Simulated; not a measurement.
**A series of single points on MgO**

System: MgO (P-6m2, 2 atoms in the cell).
Method: DFT LDA, scalar-relativistic, plane waves, PAW, no spin polarisation.

The 5 runs differ only in the geometry, by a strain of the cell at fixed fractional positions. Against run 3, the strain is εxx = η and εyy = η. The structure derives from a Materials Project entry.

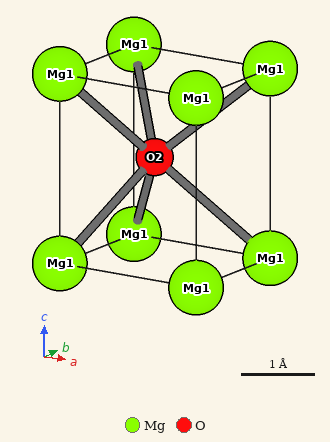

Figure 1. The structure of run 3 (ball-and-stick view of the cell of the calculation, seen slightly off an axis; atoms are numbered from 1 in the order of the input).

### Input of run 3
```yaml
crystal:
  lattice:
    - [2.9380209034, 0.0, 0.0]
    - [-1.4690104517, 2.5444007392, 0.0]
    - [0.0, 0.0, 2.6394848]
  atoms:
    - { symbol: Mg, position: [0.0, 0.0, 0.0] }
    - { symbol: O, position: [0.3333333333, 0.6666666667, 0.5] }
basis:
  ecutwfc: 420
kpoints:
  mp_grid: { grid: [9, 9, 8] }
hamiltonian:
  xc: lda
scf:
  occupations: { method: gaussian, width: 0.05 }
output:
  forces: true
  stress: true
  eigenvalues: true
```

Run 2 differs from it as follows:
```diff
-    - [2.9380209034, 0.0, 0.0]
-    - [-1.4690104517, 2.5444007392, 0.0]
+    - [2.8939505899, 0.0, 0.0]
+    - [-1.4469752949, 2.5062347281, 0.0]
```

### Results, with one run withheld

| run | strain parameter η (%) | free energy per atom, from the lowest run given (meV) | pressure (GPa) | gap on the mesh (eV) |
| --- | --- | --- | --- | --- |
| 1 | −3.0000 | 0.00 | 1.01 | 3.55 |
| 2 | −1.5000 | ? | ? | ? |
| 3 | 0.0000 | 12.22 | −7.12 | 2.97 |
| 4 | 1.5000 | 35.14 | −10.33 | 2.65 |
| 5 | 3.0000 | 67.64 | −13.06 | 2.34 |

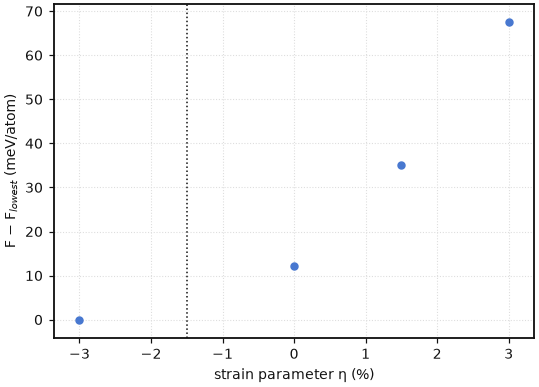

Figure 2. Free energy per atom of the runs given; the dotted line marks run 2.

Estimate the energy of run 2 from the others.

A quadratic polynomial in the coordinate, fitted to the 4 runs given, misses them by at most 0.36 meV per atom. With x = η − 0.3750, it reads F = 17.059 + 13.084 x + 2.3754 x² (meV per atom). At run 2 it gives 0.88 meV per atom, and the run itself gives 0.17. The fit has its minimum at η = −2.3791 %. So low a polynomial doesn't follow these energies more closely. The gap on the mesh goes, without turning, from 3.55 eV in run 1 to 2.34 eV in run 5; run 2 has 3.29 eV. These are gaps of this functional on this mesh, which can miss the band edges; they aren't the measured gap.

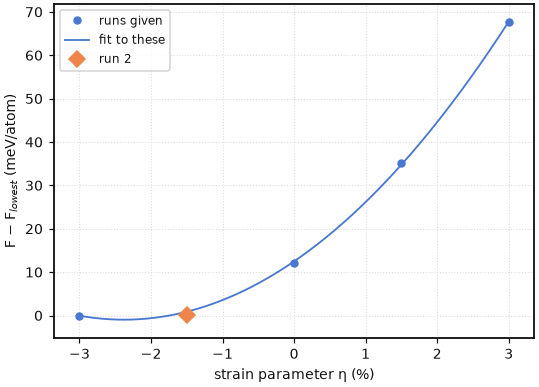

Figure 3. The fit and the withheld run.

### Output, shortened to warnings, some set-up lines, iterations and results (run 2)
```
Basis set: ecut = 420 eV, 393 PW (Γ)
Symmetry: 12 space group operations
k-points: 60 of 648 (time reversal used)
Initial density: superposition of atomic densities (neutral atoms: chi_scale 0, normalization atom), corrected by the library's trained network
[...]
SCF iter   1: F=—  HF=-2459.374324 eV  |F-HF|=—  |Δ(HF+E_count)|=         —  Δρ=1.80e-2  dr2=5.34e-2  ethr=1.77e-3  ⟨swp⟩=5.5  Hψ=4285  notcnv=0
SCF iter   2: F=—  HF=-2459.357595 eV  |F-HF|=—  |Δ(HF+E_count)|=   1.67e-2  Δρ=5.67e-3  dr2=6.29e-3  ethr=3.34e-4  ⟨swp⟩=2.0  Hψ=1433  notcnv=0
SCF iter   3: F=—  HF=-2459.355452 eV  |F-HF|=—  |Δ(HF+E_count)|=   2.14e-3  Δρ=8.74e-4  dr2=9.56e-5  ethr=3.93e-5  ⟨swp⟩=2.1  Hψ=902  notcnv=0
SCF iter   4: F=—  HF=-2459.355406 eV  |F-HF|=—  |Δ(HF+E_count)|=   4.59e-5  Δρ=6.14e-5  dr2=4.05e-7  ethr=5.98e-7  ⟨swp⟩=2.2  Hψ=1087  notcnv=0
SCF iter   5: F=-2459.355406 eV  HF=-2459.355406 eV  |F-HF|=5.61e-9  |Δ(HF+E_count)|=   9.36e-9  Δρ=1.00e-5  dr2=7.40e-9  ethr=2.53e-9  ⟨swp⟩=2.0  Hψ=1113  notcnv=0
SCF iter   6: F=-2459.355406 eV  HF=-2459.355406 eV  |F-HF|=2.18e-11  |Δ(HF+E_count)|=   7.23e-9  Δρ=6.27e-7  dr2=2.40e-11  ethr=4.62e-11  ⟨swp⟩=2.1  Hψ=2362  notcnv=0
SCF 1 converged in 6 iterations: F = -2459.355406 eV  dr2 = 2.40e-11
SCF converged after 6 iterations
Free energy (F): -2459.355406 eV
Harris-Foulkes:  -2459.355406 eV  (|F-HF|=2.18e-11)
Internal energy: -2459.355406 eV  (E = F + TS)
E sigma→0 (E₀):  -2459.355406 eV
Fermi energy:    9.750057 eV
--- Per-component energies (eV) ---
  E_band       = -300.192958
  E_kinetic    = 254.456312
  E_local      = -1630.443243  (includes V_loc(G=0)·N_el)
  E_nonlocal   = 145.641182
  E_hartree    = 564.157849
  E_xc         = -103.555021
  E_vxc        = -133.650124  (∫ρ·V_xc dr)
  E_paw        = -418.008790  (= ΣΔE_a)
  E_vpaw       = -64.515184  (= ΣTr[D̂ρ^β])
  E_aug_tail   = 0.002562  (compensation charges beyond the density's cutoff)
  E_ewald      = -1271.853657
  E_core_change = 0.247401  (= ΣΔE_core)
  E_smearing   = -0.000000  (= −TS)
  E_closure    = 0.000000  (closes the sum)
  Σ components = -2459.355406   (vs F -2459.355406, Δ=0.00e0)
--- Forces (eV/Å), atoms counted from 1 ---
  atom   1  Mg     0.00000000    -0.00000000     0.00000000
  atom   2  O     -0.00000000     0.00000000     0.00000000
  max |Σ_I F_I| component: 1.07e-16 eV/Å
--- Stress (GPa, compression-positive) ---
       -3.472629       0.000000       0.000000
        0.000000      -3.472629       0.000000
        0.000000       0.000000      -3.147694
  P = ⅓ Tr σ = -3.3643 GPa (-33.643 kbar)
```

Time and hardware: 5 timed runs behind this (LDA single point; inputs of 2 atoms) took 1.4 to 2.4 s of wall time each (median 1.7 s), on one thread (processor not recorded). The program was a development build.
